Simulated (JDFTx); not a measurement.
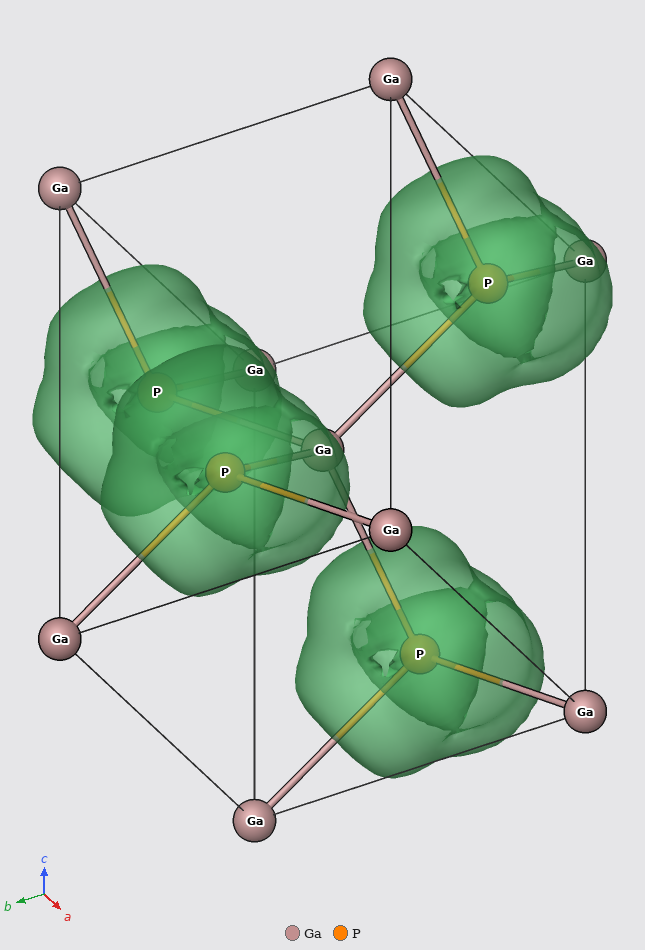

Figure. GaP. Isosurface of the ELF at 0.7 (green), seen at an oblique angle. Core shells and regions of very low density are left out. Sticks mark near contacts.

Space group Imm2; changed on purpose from its base cell (relaxed cell strained by 0.01 in Voigt component 4).

Computed with JDFTx, Kohn-Sham DFT of a periodic cell, PBEsol, PseudoDojo-SR-PBEsol-0.4.1-standard.

Core electrons are replaced by pseudopotentials, and the valence fields are smoothed inside the atomic spheres.

Describe the localisation domains.

Answer. The surface consists of two regions on P in which the atom's valence shell and bonds are merged, counted in one cell of 4 atoms. Regions shared between cells count once.

Values along the shortest contacts:
Ga–P (2.35 Å): the ELF peaks at about 0.90 in the valence shell of P, 0.9 Å from its nucleus, and is about 0.75 at the midpoint.

Metal or insulator at this level of theory?

Answer. It is gapped, with a Kohn–Sham gap of 1.4 eV on the k-point mesh (the band edges may lie off the mesh, which would make the gap smaller).

The PBEsol relaxation behind this (2 atoms in its input) took 5.2 min of wall time on one thread of Intel Xeon Platinum 8175M (Skylake/Cascade Lake). Launch command: `jdftx -c 1 -i GaP.in -o GaP.out`. The host was shared, so the time is rough.
